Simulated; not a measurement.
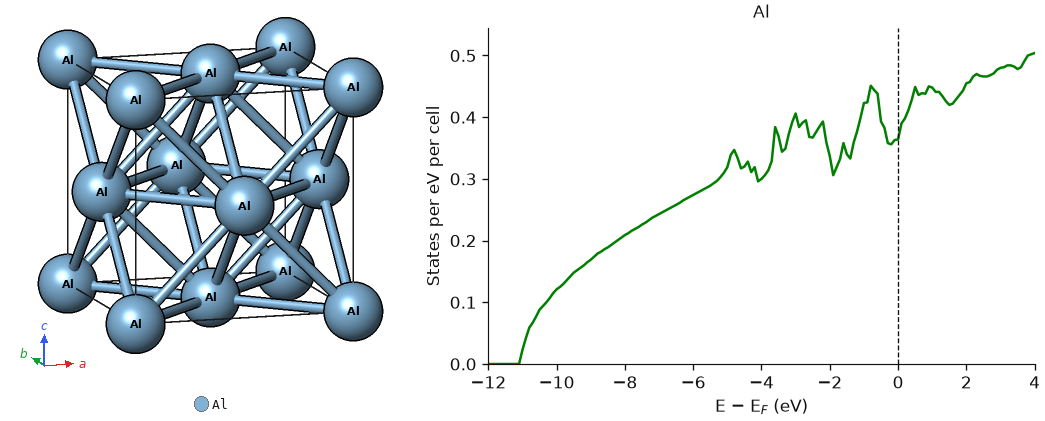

Density of states, beside the structure. Energies are counted from the Fermi level.

Calculation on fcc Al, space group Fm-3m, 1 atom in the primitive cell; cubic a = 4.050 Å.

LDA, built-in PAW, no spin polarisation, no spin-orbit coupling, 11×11×11 k mesh in the self-consistent step, 420 eV cutoff, Methfessel-Paxton smearing of 0.2 eV.

Q: What is the density of states at the Fermi level?

A: It is a metal. The density of states at the Fermi level is about 0.37 per eV and cell (mean within 0.25 eV).

The density of states comes from the program's own step for it, whose mesh and broadening can differ from those of the self-consistent step. The PAW data sets were made with another functional. The cell is at −4 GPa in this functional.

Timing: the run behind this needed 0.74 s on 2 threads of Arm Neoverse V1, with a peak memory of 0.24 GiB. The host was shared, and the program was a development build.
